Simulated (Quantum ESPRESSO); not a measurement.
## Run report: SnO$_{2}$, single-point calculation (part 2 of 2)

SnO$_{2}$ (3 atoms in the cell); Kohn-Sham DFT of a periodic cell, r2SCAN, SG15 PBE 1.2, no spin polarisation (Quantum ESPRESSO 7.5); cutoff 1197.3 eV, 4×4×4 k-mesh, fermi-dirac of 0.05 eV. The structure derives from a Materials Project entry.

### Output, continued
```
   -13.9737 -12.7691 -12.7125 -12.5536 -12.5115 -11.0689  -8.9988   0.4553
     2.6673   3.8813   5.3583   6.3166   6.3214  12.2979  15.1177  17.6191
    20.1755  20.2167  20.7073  21.1440

          k = 0.7963-0.9195-0.0894 (  4094 PWs)   bands (ev):

   -13.7093 -13.2173 -12.6925 -12.6432 -12.5420 -10.5397  -9.2443   0.5011
     2.9187   3.5860   4.8189   6.2776   6.7286  12.6710  16.1490  17.0149
    18.8768  19.4791  21.5144  22.8199

          k = 0.7963 0.4598-0.3577 (  4098 PWs)   bands (ev):

   -13.9692 -12.7688 -12.7117 -12.5528 -12.5114 -11.0973  -8.9511   0.2861
     2.4357   3.7880   5.6892   6.4617   6.8451  12.0201  14.3062  18.3128
    18.8592  20.1482  20.3867  24.3815

          k = 0.3982 0.2299 0.0894 (  4099 PWs)   bands (ev):

   -13.5214 -12.8778 -12.7450 -12.6836 -12.5972 -11.6074  -9.5818   1.7549
     3.8338   4.5991   5.1336   6.2796   6.7372  11.2755  14.7107  16.2806
    19.4755  19.9646  21.2154  24.7191

          k = 0.3982-0.2299 0.1788 (  4083 PWs)   bands (ev):

   -13.5171 -12.8795 -12.7448 -12.6838 -12.5970 -11.6099  -9.5805   1.7264
     3.6098   4.5450   5.4400   6.3471   6.8118  11.2759  14.2041  16.7047
    19.5219  20.0093  20.8308  25.9620

          k = 0.3982 1.1494-0.0894 (  4094 PWs)   bands (ev):

   -13.7093 -13.2173 -12.6925 -12.6432 -12.5420 -10.5397  -9.2443   0.5011
     2.9187   3.5860   4.8189   6.2776   6.7286  12.6710  16.1490  17.0149
    18.8768  19.4791  21.5144  22.8199

          k = 0.3982 0.6896 0.0000 (  4095 PWs)   bands (ev):

   -13.7068 -13.2188 -12.6923 -12.6435 -12.5426 -10.5592  -9.2253   0.5538
     3.0754   3.4917   4.7226   6.0668   6.8334  12.6792  16.3562  16.7728
    18.9054  20.1943  21.4634  21.5852

          k = 0.0000 0.4598 0.1788 (  4083 PWs)   bands (ev):

   -13.5171 -12.8795 -12.7448 -12.6838 -12.5970 -11.6099  -9.5805   1.7264
     3.6098   4.5450   5.4400   6.3471   6.8118  11.2759  14.2041  16.7047
    19.5219  20.0093  20.8308  25.9620

          k = 0.0000 0.0000 0.2682 (  4068 PWs)   bands (ev):

   -13.2737 -12.8535 -12.8535 -12.6014 -12.6014 -11.8358 -10.5494   2.9202
     5.5559   5.5559   6.0579   6.0579   6.1405   9.5699  12.9999  18.5083
    18.5083  19.3508  24.8097  25.3375

          k =-0.0000 1.3793 0.0000 (  4089 PWs)   bands (ev):

   -13.5267 -12.8790 -12.7448 -12.6840 -12.5972 -11.5503  -9.6475   1.6652
     3.8986   4.5707   5.3851   6.3115   6.4467  11.5008  14.6633  16.7943
    19.5119  20.0903  20.8731  23.4006

          k =-0.0000 0.9195 0.0894 (  4100 PWs)   bands (ev):

   -13.9714 -12.7689 -12.7121 -12.5532 -12.5115 -11.0832  -8.9749   0.3680
     2.5490   3.8335   5.5158   6.3926   6.5868  12.1593  14.6959  17.8601
    19.4130  20.1830  20.7313  22.5672

          k = 1.1945-0.2299-0.0894 (  4094 PWs)   bands (ev):

   -13.7093 -13.2173 -12.6925 -12.6432 -12.5420 -10.5397  -9.2443   0.5011
     2.9187   3.5860   4.8189   6.2776   6.7286  12.6710  16.1490  17.0149
    18.8768  19.4791  21.5144  22.8199

          k = 1.1945-0.6896 0.0000 (  4089 PWs)   bands (ev):

   -13.5267 -12.8790 -12.7448 -12.6840 -12.5972 -11.5503  -9.6475   1.6652
     3.8986   4.5707   5.3851   6.3115   6.4467  11.5008  14.6633  16.7943
    19.5119  20.0903  20.8731  23.4006

          k = 1.1945 0.6896-0.2682 (  4092 PWs)   bands (ev):

   -13.5224 -12.8807 -12.7446 -12.6842 -12.5970 -11.5529  -9.6461   1.6399
     3.6661   4.5186   5.8075   6.3770   6.3990  11.5285  14.1978  17.1461
    19.5594  20.2835  20.4672  23.8279

          k = 1.1945 0.2299-0.1788 (  4098 PWs)   bands (ev):

   -13.7118 -13.2159 -12.6928 -12.6428 -12.5415 -10.5195  -9.2639   0.4493
     2.7864   3.6939   4.8790   6.5094   6.6048  12.6621  16.1430  16.8831
    18.8707  19.2948  21.8309  23.3116

          k = 0.7963 0.0000 0.0000 (  4095 PWs)   bands (ev):

   -13.7068 -13.2188 -12.6923 -12.6435 -12.5426 -10.5592  -9.2253   0.5538
     3.0754   3.4917   4.7226   6.0668   6.8334  12.6792  16.3562  16.7728
    18.9054  20.1943  21.4634  21.5852

          k = 0.7963-0.4598 0.0894 (  4100 PWs)   bands (ev):

   -13.9714 -12.7689 -12.7121 -12.5532 -12.5115 -11.0832  -8.9749   0.3680
     2.5490   3.8335   5.5158   6.3926   6.5868  12.1593  14.6959  17.8601
    19.4130  20.1830  20.7313  22.5672

          k = 0.7963 0.9195-0.1788 (  4098 PWs)   bands (ev):

   -13.7118 -13.2159 -12.6928 -12.6428 -12.5415 -10.5195  -9.2639   0.4493
     2.7864   3.6939   4.8790   6.5094   6.6048  12.6621  16.1430  16.8831
    18.8707  19.2948  21.8309  23.3116

          k = 0.7963 0.4598-0.0894 (  4100 PWs)   bands (ev):

   -13.9714 -12.7689 -12.7121 -12.5532 -12.5115 -11.0832  -8.9749   0.3680
     2.5490   3.8335   5.5158   6.3926   6.5868  12.1593  14.6959  17.8601
    19.4130  20.1830  20.7313  22.5672

          k =-0.7963-0.4598-0.1788 (  4114 PWs)   bands (ev):

   -13.9737 -12.7691 -12.7125 -12.5536 -12.5115 -11.0689  -8.9988   0.4553
     2.6673   3.8813   5.3583   6.3166   6.3214  12.2979  15.1177  17.6191
    20.1755  20.2167  20.7073  21.1440

          k =-0.7963-0.9195-0.0894 (  4094 PWs)   bands (ev):

   -13.7093 -13.2173 -12.6925 -12.6432 -12.5420 -10.5397  -9.2443   0.5011
     2.9187   3.5860   4.8189   6.2776   6.7286  12.6710  16.1490  17.0149
    18.8768  19.4791  21.5144  22.8199

          k =-0.7963 0.4598-0.3577 (  4098 PWs)   bands (ev):

   -13.9692 -12.7688 -12.7117 -12.5528 -12.5114 -11.0973  -8.9511   0.2861
     2.4357   3.7880   5.6892   6.4617   6.8451  12.0201  14.3062  18.3128
    18.8592  20.1482  20.3867  24.3815

          k =-1.1945-0.2299-0.0894 (  4094 PWs)   bands (ev):

   -13.7093 -13.2173 -12.6925 -12.6432 -12.5420 -10.5397  -9.2443   0.5011
     2.9187   3.5860   4.8189   6.2776   6.7286  12.6710  16.1490  17.0149
    18.8768  19.4791  21.5144  22.8199

          k =-1.1945-0.6896 0.0000 (  4089 PWs)   bands (ev):

   -13.5267 -12.8790 -12.7448 -12.6840 -12.5972 -11.5503  -9.6475   1.6652
     3.8986   4.5707   5.3851   6.3115   6.4467  11.5008  14.6633  16.7943
    19.5119  20.0903  20.8731  23.4006

          k =-1.1945 0.6896-0.2682 (  4092 PWs)   bands (ev):

   -13.5224 -12.8807 -12.7446 -12.6842 -12.5970 -11.5529  -9.6461   1.6399
     3.6661   4.5186   5.8075   6.3770   6.3990  11.5285  14.1978  17.1461
    19.5594  20.2835  20.4672  23.8279

          k =-1.1945 0.2299-0.1788 (  4098 PWs)   bands (ev):

   -13.7118 -13.2159 -12.6928 -12.6428 -12.5415 -10.5195  -9.2639   0.4493
     2.7864   3.6939   4.8790   6.5094   6.6048  12.6621  16.1430  16.8831
    18.8707  19.2948  21.8309  23.3116

          k = 0.0000-0.9195-0.3577 (  4098 PWs)   bands (ev):

   -13.9692 -12.7688 -12.7117 -12.5528 -12.5114 -11.0973  -8.9511   0.2861
     2.4357   3.7880   5.6892   6.4617   6.8451  12.0201  14.3062  18.3128
    18.8592  20.1482  20.3867  24.3815

          k = 0.0000-1.3793-0.2682 (  4092 PWs)   bands (ev):

   -13.5224 -12.8807 -12.7446 -12.6842 -12.5970 -11.5529  -9.6461   1.6399
     3.6661   4.5186   5.8075   6.3770   6.3990  11.5285  14.1978  17.1461
    19.5594  20.2835  20.4672  23.8279

          k =-0.0000 0.0000-0.5365 (  4060 PWs)   bands (ev):

   -13.2676 -12.8534 -12.8534 -12.6013 -12.6013 -11.7902 -10.6170   3.1136
     5.5257   5.5257   5.6323   6.0819   6.0819  10.1399  12.9223  18.5966
    18.5966  19.7630  24.3091  25.2787

     the Fermi energy is     7.9331 ev

!    total energy              =    -183.84529861 Ry
     estimated scf accuracy    <          3.6E-11 Ry
     smearing contrib. (-TS)   =      -0.00000000 Ry
     internal energy E=F+TS    =    -183.84529861 Ry

     The total energy is F=E-TS. E is the sum of the following terms:
     one-electron contribution =     -80.21479750 Ry
     hartree contribution      =      55.08637770 Ry
     xc contribution           =     -28.14666966 Ry
     ewald contribution        =    -130.57020916 Ry

     convergence has been achieved in  12 iterations

     Computing stress (Cartesian axis) and pressure

          total   stress  (Ry/bohr**3)                   (kbar)     P=      -67.52
  -0.00050482   0.00000000  -0.00000000          -74.26        0.00       -0.00
   0.00000000  -0.00050482  -0.00000000            0.00      -74.26       -0.00
  -0.00000000  -0.00000000  -0.00036732           -0.00       -0.00      -54.03

=------------------------------------------------------------------------------=
   JOB DONE.
=------------------------------------------------------------------------------=
```

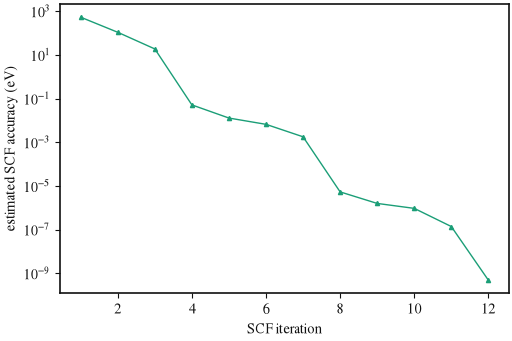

Figure 1. Convergence of the self-consistent field: estimated SCF accuracy against the iteration. The field takes 12 iterations in all.

The run was set up as follows.

### Input file
```
&CONTROL
  calculation = 'scf'
  prefix = 'pwscf'
  outdir = './tmp'
  pseudo_dir = './pseudo'
  tstress = .true.
  disk_io = 'nowf'
/
&SYSTEM
  ibrav = 0
  nat = 3
  ntyp = 2
  ecutwfc = 88
  nbnd = 20
  input_dft = 'r2scan'
  occupations = 'smearing'
  smearing = 'fd'
  degauss = 0.00367493
  nosym = .true.
  nr1 = 60
  nr2 = 60
  nr3 = 60
/
&ELECTRONS
  conv_thr = 1d-08
  electron_maxstep = 120
  mixing_beta = 0.5
/
ATOMIC_SPECIES
Sn   118.7100 Sn_ONCV_PBE-1.2.upf
O     15.9990 O_ONCV_PBE-1.2.upf
CELL_PARAMETERS angstrom
   1.6170930752    0.9336291223    4.8005925840
  -1.6170930752    0.9336291223    4.8005925840
   0.0000000000   -1.8672582446    4.8005925840
ATOMIC_POSITIONS crystal
Sn     0.5000000000    0.5000000000    0.5000000000
O      0.7628300000    0.7628300000    0.7628300000
O      0.2371700000    0.2371700000    0.2371700000
K_POINTS automatic
4 4 4 0 0 0
```

Launched with:
```bash
OMP_NUM_THREADS=1 mpirun -n 2 pw.x -nk 2 -in pw.in > pw.out
```

### Key numbers

- outcome: converged
- space group (tolerance 0.01 Å): R-3m (166)
- electrons treated: 26
- free energy: −2501.3427 eV
- Fermi energy: 7.933 eV
- gap on the k-point mesh: 2.04 eV
- pressure: −6.75 GPa
- hardware: 2 threads of Intel Xeon (Granite Rapids), 128 GiB of memory available, shared host
- wall time: 1.7 min (CPU time 3.4 min)
- peak memory: 0.3 GiB

### Remarks

Further notes kept with the run: potentials made for another functional. Points of doubt noted for this run: coarse mesh; potentials made for another functional. The cell is under a tension of 6.8 GPa at this level, so it is not at its volume of zero pressure.
